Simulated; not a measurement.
# VS4: one candidate structure

Where does VS4 go from the start given, structure listed in a database for this formula (C2/c, No. 15)?

Method: DFT PBE, scalar-relativistic, plane waves, PAW.

### 1 The structure to begin with

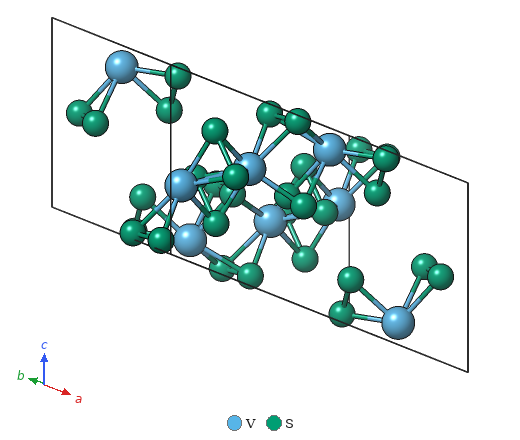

Start, viewed slightly off an axis; vanadium blue, sulfur teal. The cell drawn here is the conventional one.

As a file:

```
V S
1.0
     6.46652   -5.37790    0.00000
     6.46652    5.37790    0.00000
    -2.82981    0.00000    6.41503
V S
4 16
Direct
  0.38444 0.88595 0.88500
  0.61556 0.11405 0.11500
  0.11405 0.61556 0.61500
  0.88595 0.38444 0.38500
  0.82512 0.68059 0.45567
  0.03044 0.42319 0.74311
  0.17488 0.31941 0.54433
  0.57681 0.96956 0.75689
  0.66758 0.35175 0.03322
  0.18616 0.87369 0.55279
  0.87369 0.18616 0.05279
  0.42319 0.03044 0.24311
  0.96956 0.57681 0.25689
  0.35175 0.66758 0.53322
  0.81384 0.12631 0.44721
  0.12631 0.81384 0.94721
  0.33242 0.64825 0.96678
  0.68059 0.82512 0.95567
  0.64825 0.33242 0.46678
  0.31941 0.17488 0.04433
```

### 2 A first look at the start

Input file input.yaml:

```yaml
crystal:
  lattice:
    - [6.4665160808, -5.377895491, 0.0]
    - [6.4665160808, 5.377895491, 0.0]
    - [-2.8298128715, 0.0, 6.4150344902]
  atoms:
    - { symbol: V, position: [0.38444175, 0.88594782, 0.88499784], spin: 2.0 }
    - { symbol: V, position: [0.61555825, 0.11405218, 0.11500216], spin: 2.0 }
    - { symbol: V, position: [0.11405218, 0.61555825, 0.61500216], spin: 2.0 }
    - { symbol: V, position: [0.88594782, 0.38444175, 0.38499784], spin: 2.0 }
    - { symbol: S, position: [0.82512085, 0.6805934, 0.455667] }
    - { symbol: S, position: [0.03044396, 0.42319265, 0.74311064] }
    - { symbol: S, position: [0.17487915, 0.3194066, 0.544333] }
    - { symbol: S, position: [0.57680735, 0.96955604, 0.75688936] }
    - { symbol: S, position: [0.66758235, 0.35174937, 0.03321541] }
    - { symbol: S, position: [0.18616385, 0.87369241, 0.55279215] }
    - { symbol: S, position: [0.87369241, 0.18616385, 0.05279215] }
    - { symbol: S, position: [0.42319265, 0.03044396, 0.24311064] }
    - { symbol: S, position: [0.96955604, 0.57680735, 0.25688936] }
    - { symbol: S, position: [0.35174937, 0.66758235, 0.53321541] }
    - { symbol: S, position: [0.81383615, 0.12630759, 0.44720785] }
    - { symbol: S, position: [0.12630759, 0.81383615, 0.94720786] }
    - { symbol: S, position: [0.33241765, 0.64825063, 0.96678459] }
    - { symbol: S, position: [0.6805934, 0.82512085, 0.955667] }
    - { symbol: S, position: [0.64825063, 0.33241765, 0.46678459] }
    - { symbol: S, position: [0.3194066, 0.17487915, 0.04433301] }
basis:
  ecutwfc: 420
kpoints:
  mp_grid: { grid: [2, 2, 4] }
hamiltonian:
  xc: pbe
scf:
  occupations: { method: gaussian, width: 0.1 }
  lower_state_search: "off"
output:
  forces: true
  stress: true
  eigenvalues: true
  populations: true
magnetization:
  spin_polarized: true
```

The run is started by

```bash
> dft run input.yaml --threads 4 --pin off --max-ram 10240MiB --backend cpu --events-out ev --progress --plain --runs-dir out
```

The program printed, cut to the lines that bear on the results:

```text
Warning: RAYON_NUM_THREADS=4 ignored (pool sized by the plan → 4); use --threads N
[...]
Pseudopotentials: kind: paw
Pseudopotential: V, paw, valence charge 13, recommended cutoff 420 eV (normal), V.paw
Pseudopotential: S, paw, valence charge 6, recommended cutoff 420 eV (normal), S.paw
Functional definition: PBE
[...]
Crystal: 20 atoms, lattice volume = 446.182 Å³
Basis set: ecut = 420 eV, 8697 PW (Γ), exchange–correlation on 120×120×96 points (8 copies of the dense FFT grid, shifted against one another)
Bands: 98, of which v1, the nominal top of the filled ones, is band 74 counted from 1 (73 counted from 0)
Symmetry: 4 space group operations
Space group: C2/c (ITA 15), of the structure as read, at distance tolerance 7.6e-5 Å
Magnetic group: BNS 15.85 (UNI 92), of the structure as read, at distance tolerance 7.6e-5 Å
k-points: 9 of 16
[...]
WARN: the starting moments were not kept: the SCF closed with an absolute magnetisation of 2.7e-5 μB, where they sum to 8 μB in size (4 sites). That is at most 0.1 of that sum. Measured as dr2_m measures the in/out step, that magnetisation stands 1.4e-11 eV from none, at or under the [...]
        0.000000       2.463687       0.000000
       -0.484936       0.000000       1.217341
  P = ⅓ Tr σ = 1.5063 GPa (15.063 kbar)
--- Band table (eV; the first three rows and the last of 18) ---
[...]
--- Löwdin populations: 20 sites ---
  site symbol       q [e]    m [muB]
     0      V     12.4238    -0.0000
     1      V     12.4238    -0.0000
     2      V     12.4238    -0.0000
     3      V     12.4238    -0.0000
     4      S      6.0295     0.0000
     5      S      6.0222     0.0000
     6      S      6.0295     0.0000
     7      S      6.0222     0.0000
     8      S      6.0643     0.0000
     9      S      6.0622    -0.0000
    10      S      6.0622    -0.0000
    11      S      6.0222     0.0000
    12      S      6.0222     0.0000
    13      S      6.0643     0.0000
    14      S      6.0622    -0.0000
    15      S      6.0622    -0.0000
    16      S      6.0643     0.0000
    17      S      6.0295     0.0000
    18      S      6.0643     0.0000
    19      S      6.0295     0.0000
  spilling = 0.010759 (of n_electrons = 148.000000)
```

Wall time 72 s (4 threads of Arm Neoverse N1, shared host); peak memory 1.7 GiB.

Per atom:

```
atom  Löwdin electrons
  V1             12.42
  V2             12.42
  V3             12.42
  V4             12.42
  S5              6.03
  S6              6.02
  S7              6.03
  S8              6.02
  S9              6.06
 S10              6.06
 S11              6.06
 S12              6.02
 S13              6.02
 S14              6.06
 S15              6.06
 S16              6.06
 S17              6.06
 S18              6.03
 S19              6.06
 S20              6.03
```

The Löwdin counts miss 1.59 of the 148 electrons, which the atomic orbitals do not span, so they are no charges.

From the probe: pressure 1.5 GPa, largest force 0.39 eV/Å, gap on this mesh 0.99 eV. By this gap the next run takes a mesh of 4×4×4 and a smearing of 0.02 eV.

[end of part 1 of 3]
